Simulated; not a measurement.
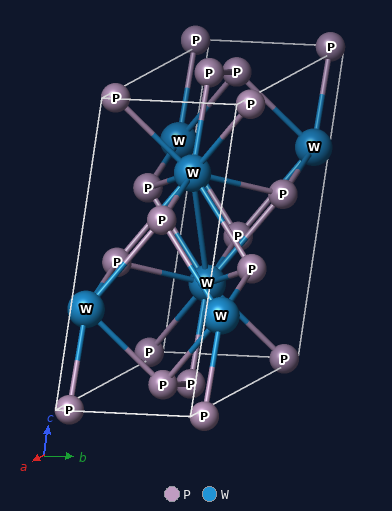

View slightly off an axis, drawn as a ball-and-stick model. The conventional unit cell is outlined; an atom on or near a face, edge or corner is repeated at each equivalent position. Cell: a = 8.46 Å, b = 3.15 Å, c = 7.45 Å, α = 90.00°, β = 119.23°, γ = 90.00°.

The structure was taken from a structure as deposited in the Crystallography Open Database. Earlier steps of the study, as a rule a relaxation of our own, may have changed the cell and positions, so they can lie some per cent off the listed ones. A calculation with the program used it as input.

Q: Give a description of the structure.

A: Its composition is P$_{2}$W. The symmetry is that of C2/m (No. 12), on a base-centred monoclinic lattice. In the cell are 8 P, 4 W, which makes 4 formula units. The numbers of neighbours within bonding distance are P 4 to 5 (mean 4.5) and W 9. Not all metal-metal contacts are counted.

Run with DFT PBEsol, scalar-relativistic, plane waves, PAW and these settings: a cutoff energy of 420 eV, k-points about 0.18 Å⁻¹ apart, Gaussian smearing of 0.1 eV, no spin polarisation.

Q: Metal or not?

A: A metal: bands cross the Fermi level.

Q: List the Bader charges.

A: P -0.55 to -0.34 e; W +0.89 e.

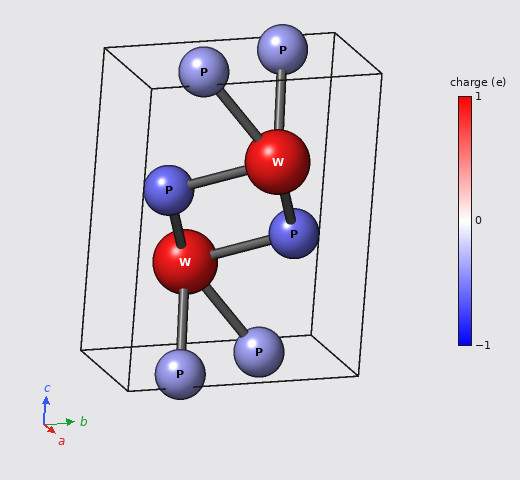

The atoms coloured by those charges. The run's cell of 6 atoms is drawn in a reduced setting, so axes and origin can differ from the first picture.

Q: Does this geometry sit at a stationary point of the energy?

A: Yes. All forces vanish to within 0.01 eV/Å. The pressure is 0.0 GPa, close to zero.

Cost: a run of the PBEsol single point behind this (6 atoms in its input) needed 4 min of wall time on one thread of Arm Neoverse V1, with a peak memory of 1.5 GiB. The command was `dft run input.yaml --threads 1 --pin off --max-ram 2560MiB --backend cpu --events-out ev --progress --plain --runs-dir out`. The host was shared, and the program was a development build.
